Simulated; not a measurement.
Input

```
crystal:
  lattice:
    - [5.46539507, 0.0, 0.0]
    - [0.0, 5.46539507, 0.0]
    - [0.0, 0.0, 5.46539507]
  atoms:
    - { symbol: Si, position: [0.25261521, 0.25261521, 0.25261521] }
    - { symbol: Si, position: [0.0, 0.5, 0.5] }
    - { symbol: Si, position: [0.5, 0.5, 0.0] }
    - { symbol: Si, position: [0.5, 0.0, 0.5] }
    - { symbol: Si, position: [0.74738479, 0.25261521, 0.74738479] }
    - { symbol: Si, position: [0.74738479, 0.74738479, 0.25261521] }
    - { symbol: Si, position: [0.25261521, 0.74738479, 0.74738479] }
    - { symbol: Ge, position: [0.0, 0.0, 0.0] }
basis:
  ecutwfc: 420
kpoints:
  mp_grid: { grid: [8, 8, 8] }
hamiltonian:
  xc: pbe
scf:
  occupations: { method: gaussian, width: 0.02 }
output:
  forces: true
  stress: true
  eigenvalues: true
  write_density: true
  write_potential: true
  elf: true
  volumetric_format: npy
relax:
  adjacent_minimum: "off"
  f_tol: 0.01
  max_steps: 80
  cell: { stress_tol: 0.05 }
```

Command:

```sh
dft run input.yaml --threads 4 --pin off --max-ram 9216MiB --backend cpu --events-out ev --progress --plain --runs-dir out
```

Below, planes, directions and counts refer to the conventional cell (a = 5.50 Å, b = 5.50 Å, c = 5.50 Å, α = 90.00°, β = 90.00°, γ = 90.00°).

The fields are those of the run's last geometry, not of the input's.

Space group P-43m; a cell that goes back to a database of computed crystals (as listed there, or changed since), not necessarily the ambient phase.

Method: DFT PBE, scalar-relativistic, plane waves, PAW.

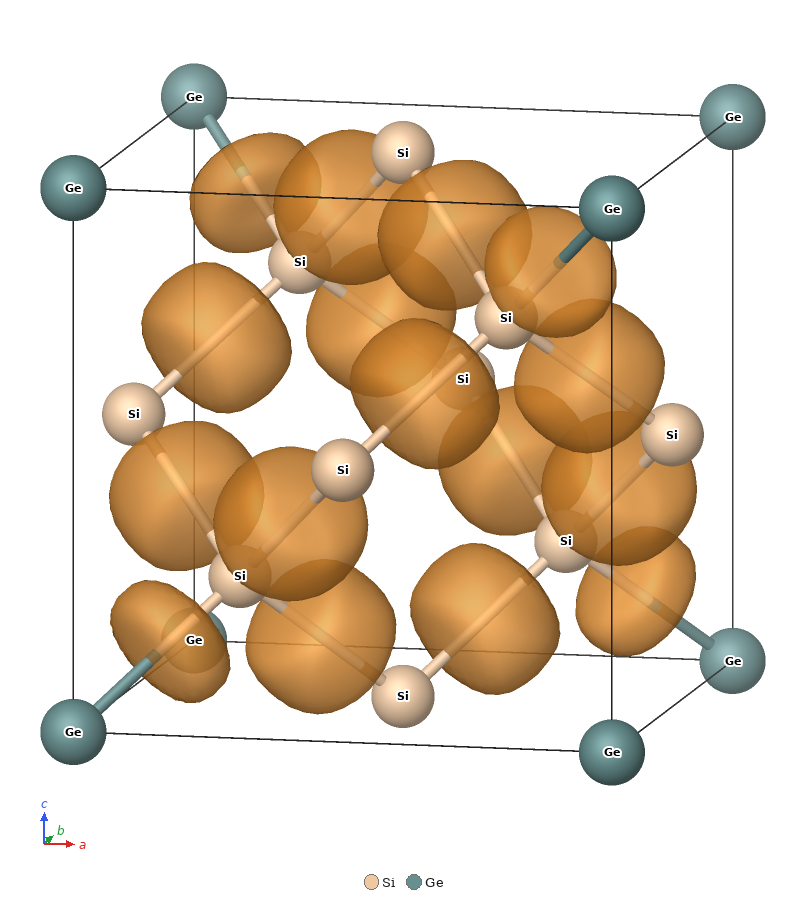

Si7Ge. Isosurface of the electron localisation function at 0.75 (orange), seen slightly off an axis. Core shells and regions of very low density are left out. Sticks mark near contacts.

Core electrons are frozen (PAW), and the valence fields are smoothed inside the atomic spheres.

Question: What do the ELF domains correspond to?

Answer: The surface consists of four regions between bonded Ge–Si atoms (shared pairs) and twelve regions between bonded Si–Si atoms (shared pairs), counted in one cell of 8 atoms. Regions shared between cells count once. Along the contacts the grid gives the following. Si–Si (2.37 Å): the ELF peaks at about 0.95 between the atoms (a covalent bond). Si–Ge (2.41 Å): the ELF peaks at about 0.95 between the atoms; a covalent bond.

Question: Metal or insulator at this level of theory?

Answer: It is gapped, with a Kohn–Sham gap of 0.42 eV at the computed k-points, an upper bound to the gap of this method.
